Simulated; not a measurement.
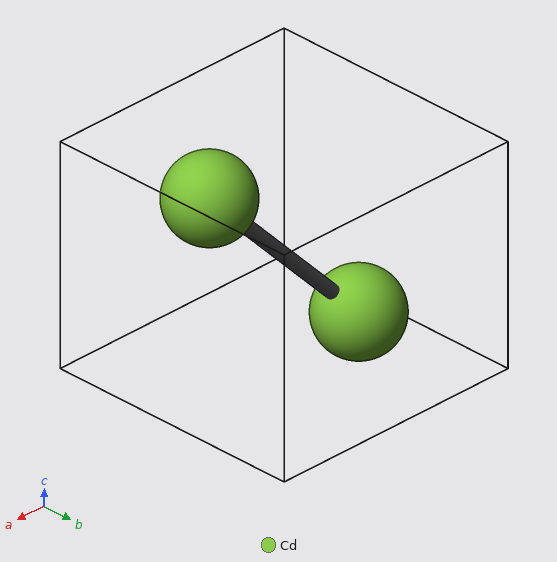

We look at a ball-and-stick model of the crystal along [111]. The parallelepiped is the conventional unit cell.

Lattice: a = 3.07 Å, b = 3.07 Å, c = 5.62 Å, α = 90.00°, β = 90.00°, γ = 120.00°.

> How many atoms are there in one cell?

2 (cadmium), counting shared atoms by their share.

> Describe the bonded network.

The bonds build a three-dimensional framework.

The structure comes from a structure as deposited in the Crystallography Open Database. The cell was then strained or its atoms displaced on purpose. It was the input of a calculation with the program.

Cost: the run behind this (2 atoms in its input) needed 4 s (wall time) on one thread of AMD EPYC 7B13 (Zen 3), with a peak memory of 0.43 GiB. The host was shared, so the time is rough. The program was a development build.
